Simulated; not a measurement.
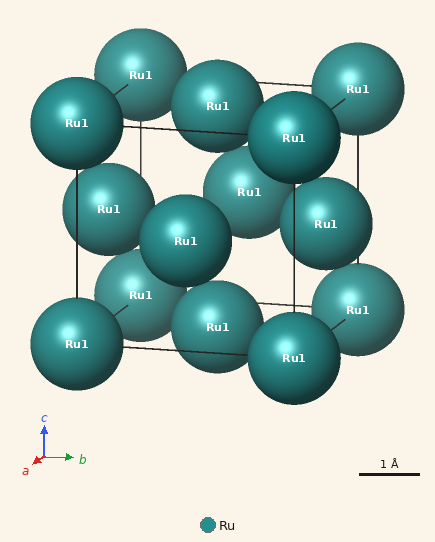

Fig. 1: The structure (spheres-only view of the cell 4 times as large as that of the calculation, set on its symmetry axes, seen slightly off an axis; atoms are numbered from 1 in the order of the input).

# Ru: one change and its effect

System: Ru (Fm-3m, 1 atom in the cell).
Method of the first run: DFT LDA, scalar-relativistic, plane waves, PAW, no spin polarisation.

The structure derives from an entry of the Crystallography Open Database. Text and figures count atoms from 1; the logs count them from 0 in places.

**Input, the first run**
```yaml
crystal:
  lattice:
    - [0.0, 1.915, 1.915]
    - [1.915, 0.0, 1.915]
    - [1.915, 1.915, 0.0]
  atoms:
    - { symbol: Ru, position: [0.0, 0.0, 0.0] }
basis:
  ecutwfc: 420
kpoints:
  mp_grid: { grid: [24, 24, 24] }
hamiltonian:
  xc: lda
scf:
  occupations: { method: gaussian, width: 0.15 }
output:
  forces: true
  stress: true
  eigenvalues: true
```

Launched with:
```bash
dft run input.yaml --threads 1 --pin off --max-ram 1228MiB --backend cpu --events-out ev --progress --plain --runs-dir out
```

Hardware: 1 thread of an x86-64 CPU, shared host.

**Output, shortened to warnings, some set-up lines, iterations and results (the first run)**
```
Basis set: ecut = 420 eV, 283 PW (Γ)
Symmetry: 48 space group operations
k-points: 413 of 13824
Initial density: superposition of atomic densities (neutral atoms: chi_scale 0, normalization atom), corrected by the library's trained network
[...]
SCF iter   1: F=—  HF=-5758.119342 eV  |F-HF|=—  |Δ(HF+E_count)|=         —  Δρ=9.82e-3  dr2=4.48e-3  ethr=1.77e-3  ⟨swp⟩=5.0  Hψ=27409  notcnv=0
SCF iter   2: F=—  HF=-5758.117632 eV  |F-HF|=—  |Δ(HF+E_count)|=   1.71e-3  Δρ=3.97e-3  dr2=4.60e-4  ethr=2.80e-5  ⟨swp⟩=2.4  Hψ=11344  notcnv=0
SCF iter   3: F=—  HF=-5758.117611 eV  |F-HF|=—  |Δ(HF+E_count)|=   2.09e-5  Δρ=1.63e-3  dr2=7.15e-5  ethr=2.88e-6  ⟨swp⟩=2.1  Hψ=8075  notcnv=0
SCF iter   4: F=—  HF=-5758.117620 eV  |F-HF|=—  |Δ(HF+E_count)|=   9.05e-6  Δρ=1.23e-4  dr2=5.64e-7  ethr=4.47e-7  ⟨swp⟩=2.0  Hψ=8170  notcnv=0
SCF iter   5: F=-5758.117620 eV  HF=-5758.117620 eV  |F-HF|=7.18e-8  |Δ(HF+E_count)|=   3.65e-7  Δρ=2.81e-5  dr2=9.98e-8  ethr=3.52e-9  ⟨swp⟩=2.0  Hψ=8250  notcnv=0
SCF iter   6: F=-5758.117620 eV  HF=-5758.117620 eV  |F-HF|=6.43e-9  |Δ(HF+E_count)|=   2.57e-8  Δρ=8.59e-6  dr2=9.24e-9  ethr=6.24e-10  ⟨swp⟩=2.5  Hψ=17222  notcnv=0
SCF 1 converged in 6 iterations: F = -5758.117620 eV  dr2 = 9.24e-9
SCF converged after 6 iterations
Free energy (F): -5758.117620 eV
Harris-Foulkes:  -5758.117620 eV  (|F-HF|=6.43e-9)
Internal energy: -5758.103573 eV  (E = F + TS)
E sigma→0 (E₀):  -5758.110596 eV
Entropy (-TS):   -0.014047 eV (-14.047 meV/atom)
Fermi energy:    22.159313 eV
--- Per-component energies (eV) ---
  E_band       = -70.825558
  E_kinetic    = 512.826035
  E_local      = -1297.200606  (includes V_loc(G=0)·N_el)
  E_nonlocal   = 348.287811
  E_hartree    = 413.973583
  E_xc         = -188.954022
  E_vxc        = -238.137026  (∫ρ·V_xc dr)
  E_paw        = -3341.182318  (= ΣΔE_a)
  E_vpaw       = -224.552601  (= ΣTr[D̂ρ^β])
  E_aug_tail   = -0.000227  (compensation charges beyond the density's cutoff)
  E_ewald      = -2206.425514
  E_core_change = 0.571685  (= ΣΔE_core)
  E_smearing   = -0.014047  (= −TS)
  E_closure    = -0.000000  (closes the sum)
  Σ components = -5758.117620   (vs F -5758.117620, Δ=0.00e0)
--- Forces (eV/Å), atoms counted from 1 ---
  atom   1  Ru    -0.00000000     0.00000000     0.00000000
  max |Σ_I F_I| component: 1.64e-32 eV/Å
--- Stress (GPa, compression-positive) ---
      -20.345422       0.000000      -0.000000
        0.000000     -20.345422      -0.000000
        0.000000      -0.000000     -20.345422
  P = ⅓ Tr σ = -20.3454 GPa (-203.454 kbar)
```

The input of the second run differs as follows (lines with − go, lines with + come):
```diff
-  mp_grid: { grid: [24, 24, 24] }
+  mp_grid: { grid: [22, 22, 22] }
```

Predict how the results change.

The free energy of the second run is 2.7 meV per atom lower, which measures how much it depends on this numerical setting. The number of SCF iterations is the same. The irreducible k-points go from 413 to 328.

**Output, shortened to warnings, some set-up lines, iterations and results (the second run)**
```
Basis set: ecut = 420 eV, 283 PW (Γ)
Symmetry: 48 space group operations
k-points: 328 of 10648
Initial density: superposition of atomic densities (neutral atoms: chi_scale 0, normalization atom), corrected by the library's trained network
[...]
SCF iter   1: F=—  HF=-5758.122032 eV  |F-HF|=—  |Δ(HF+E_count)|=         —  Δρ=9.59e-3  dr2=4.61e-3  ethr=1.77e-3  ⟨swp⟩=5.0  Hψ=21715  notcnv=0
SCF iter   2: F=—  HF=-5758.120302 eV  |F-HF|=—  |Δ(HF+E_count)|=   1.73e-3  Δρ=3.86e-3  dr2=4.42e-4  ethr=2.88e-5  ⟨swp⟩=2.3  Hψ=9037  notcnv=0
SCF iter   3: F=—  HF=-5758.120283 eV  |F-HF|=—  |Δ(HF+E_count)|=   1.82e-5  Δρ=1.67e-3  dr2=7.31e-5  ethr=2.76e-6  ⟨swp⟩=2.2  Hψ=6502  notcnv=0
SCF iter   4: F=—  HF=-5758.120294 eV  |F-HF|=—  |Δ(HF+E_count)|=   1.04e-5  Δρ=1.13e-4  dr2=4.90e-7  ethr=4.57e-7  ⟨swp⟩=2.0  Hψ=4315  notcnv=0
SCF iter   5: F=-5758.120294 eV  HF=-5758.120294 eV  |F-HF|=5.31e-8  |Δ(HF+E_count)|=   3.63e-7  Δρ=2.49e-5  dr2=7.72e-8  ethr=3.06e-9  ⟨swp⟩=2.3  Hψ=6618  notcnv=0
SCF iter   6: F=-5758.120294 eV  HF=-5758.120294 eV  |F-HF|=5.01e-9  |Δ(HF+E_count)|=   1.84e-8  Δρ=7.95e-6  dr2=7.67e-9  ethr=4.83e-10  ⟨swp⟩=2.4  Hψ=13569  notcnv=0
SCF 1 converged in 6 iterations: F = -5758.120294 eV  dr2 = 7.67e-9
SCF converged after 6 iterations
Free energy (F): -5758.120294 eV
Harris-Foulkes:  -5758.120294 eV  (|F-HF|=5.01e-9)
Internal energy: -5758.109487 eV  (E = F + TS)
E sigma→0 (E₀):  -5758.114891 eV
Entropy (-TS):   -0.010807 eV (-10.807 meV/atom)
Fermi energy:    22.157713 eV
--- Per-component energies (eV) ---
  E_band       = -70.881904
  E_kinetic    = 512.794558
  E_local      = -1297.109146  (includes V_loc(G=0)·N_el)
  E_nonlocal   = 348.265569
  E_hartree    = 413.918965
  E_xc         = -188.953195
  E_vxc        = -238.135818  (∫ρ·V_xc dr)
  E_paw        = -3341.172181  (= ΣΔE_a)
  E_vpaw       = -224.538272  (= ΣTr[D̂ρ^β])
  E_aug_tail   = -0.000227  (compensation charges beyond the density's cutoff)
  E_ewald      = -2206.425514
  E_core_change = 0.571685  (= ΣΔE_core)
  E_smearing   = -0.010807  (= −TS)
  E_closure    = -0.000000  (closes the sum)
  Σ components = -5758.120294   (vs F -5758.120294, Δ=0.00e0)
--- Forces (eV/Å), atoms counted from 1 ---
  atom   1  Ru    -0.00000000    -0.00000000     0.00000000
  max |Σ_I F_I| component: 1.23e-31 eV/Å
--- Stress (GPa, compression-positive) ---
      -20.421674      -0.000000      -0.000000
        0.000000     -20.421674       0.000000
        0.000000      -0.000000     -20.421674
  P = ⅓ Tr σ = -20.4217 GPa (-204.217 kbar)
```

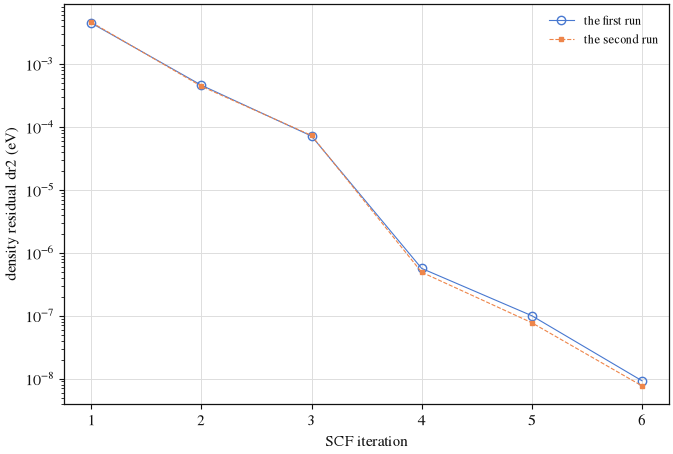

Fig. 2: Convergence of the two runs: density residual dr2 against the SCF iteration. The first run takes 6 iterations in all, and the second run takes 6.

**The two runs side by side**

| quantity | the first run | the second run |
| --- | --- | --- |
| outcome | converged | converged |
| free energy per atom (eV) | −5758.1176 | −5758.1203 |
| energy per atom, smearing taken to zero (eV) | −5758.1106 | −5758.1149 |
| gap on the mesh (eV) | 0.00 | 0.00 |
| pressure (GPa) | −20.35 | −20.42 |
| largest force (eV/Å) | 0.000 | 0.000 |
| SCF iterations | 6 | 6 |
| irreducible k-points | 413 | 328 |
| plane waves at Γ | 283 | 283 |
| wall time (shared host) | 1.6 s | 1.6 s |

For both runs: The cell is under a tension of 20 GPa at this level, so it is not at its volume of zero pressure.
